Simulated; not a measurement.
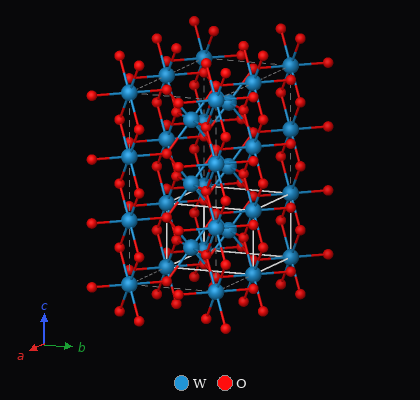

WO₂, space group P4_2/mnm (No. 136), a = 4.724 Å, b = 4.724 Å, c = 3.265 Å, α = 90.00°, β = 90.00°, γ = 90.00°. Origin: coordinates from a relaxation with the program, DFT PBE+U, scalar-relativistic, plane waves, PAW. Forms under 0.4 % of the area are left out.

What shape follows from the Bravais–Friedel–Donnay–Harker rule?

Answer. The forms computed, by share of the surface:

```tsv
form	faces	d (Å)	share of area (%)
{110}	4	3.340	56.2
{101}	8	2.686	43.8
```

The crystal is roughly equant (blocky). Widths along a, b and c stand as 1.00 : 1.00 : 1.07.

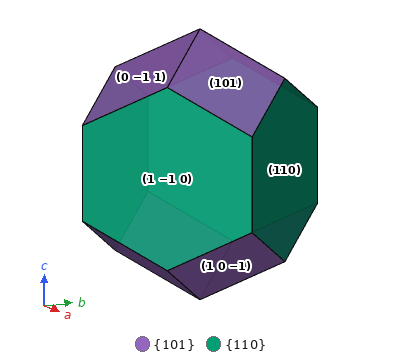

The computed shape, faces indexed. The rule is geometric and ignores bonding and growth conditions.

Timing: a run of the PBE+U cell relaxation behind this (6 atoms in its input) took 9.7 min of wall time on one thread of Arm Neoverse V1, with a peak memory of 1 GiB. The host was shared, and the program was a development build.
